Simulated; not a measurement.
System: Ru.

Computed with an electronic-structure code: structures of one element relaxed from several starts, energies per atom over the lowest found; plane waves with PAW datasets, scalar-relativistic, 0 K, zero pressure, differences under 4 meV/atom not resolved, mostly without spin and no moment found where it was tried; k meshes differ from cell to cell, which blurs steps of a few meV. Level: PBE.

```
    setting   value
wave cutoff  420 eV
```

The lowest cell of each common structure type is shown, the nine lowest types at most, among those that were run; symmetric cells are held by their symmetry and may be saddle points.

Predict the energies of relaxed structures above the lowest found. The cases: A15; bcc; dhcp; hcp; 9R (Sm type); omega; beta-tin; simple hexagonal; fcc.

The lowest is hcp; among the types shown, next comes 9R (Sm type), from 38.5 meV/atom up. In rising order: hcp (0.0); 9R (Sm type) (38.5); dhcp (79.6); fcc (110.5); omega (257.4); A15 (394.4); bcc (628.4); simple hexagonal (848.2); beta-tin (912.5), in meV/atom.

```json
{"structure": "A15", "energy above the lowest (meV/atom)": "394.4", "volume per atom (Å³)": "14.21"}
{"structure": "bcc", "energy above the lowest (meV/atom)": "628.4", "volume per atom (Å³)": "14.23"}
{"structure": "dhcp", "energy above the lowest (meV/atom)": "79.6", "volume per atom (Å³)": "13.82"}
{"structure": "hcp", "energy above the lowest (meV/atom)": "0.0", "volume per atom (Å³)": "13.76"}
{"structure": "9R (Sm type)", "energy above the lowest (meV/atom)": "38.5", "volume per atom (Å³)": "13.80"}
{"structure": "omega", "energy above the lowest (meV/atom)": "257.4", "volume per atom (Å³)": "14.11"}
{"structure": "beta-tin", "energy above the lowest (meV/atom)": "912.5", "volume per atom (Å³)": "15.50"}
{"structure": "simple hexagonal", "energy above the lowest (meV/atom)": "848.2", "volume per atom (Å³)": "15.03"}
{"structure": "fcc", "energy above the lowest (meV/atom)": "110.5", "volume per atom (Å³)": "13.83"}
```

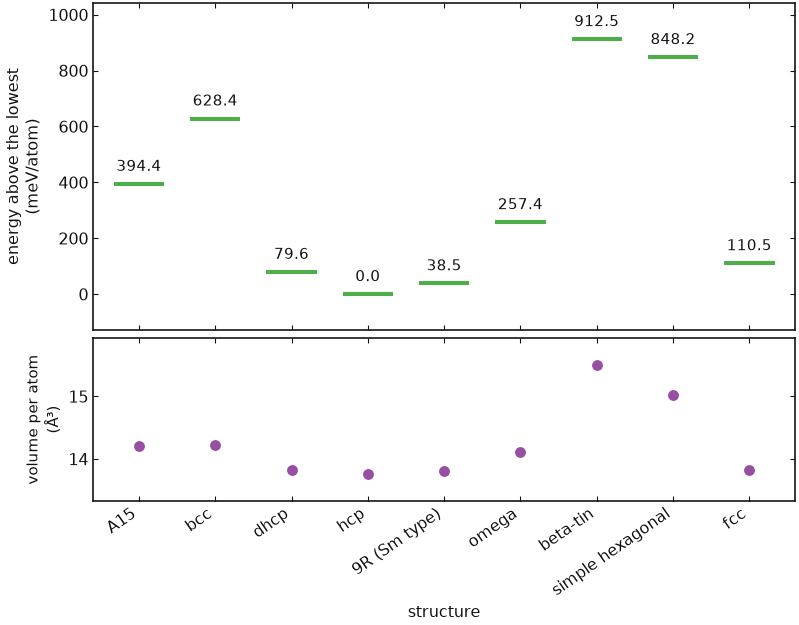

Note: the lowest cell of this level need not be the phase observed; 8 cells of other types, from 56 meV/atom up, lie in this range and aren't shown.

Cost: 24 timed runs behind this (PBE cell relaxation) took 5.1 s to 7.3 min of wall time each (median 54 s), on 1 to 4 threads of Arm Neoverse V1 (where recorded). Some hosts were shared, so the times are rough. The program was a development build.
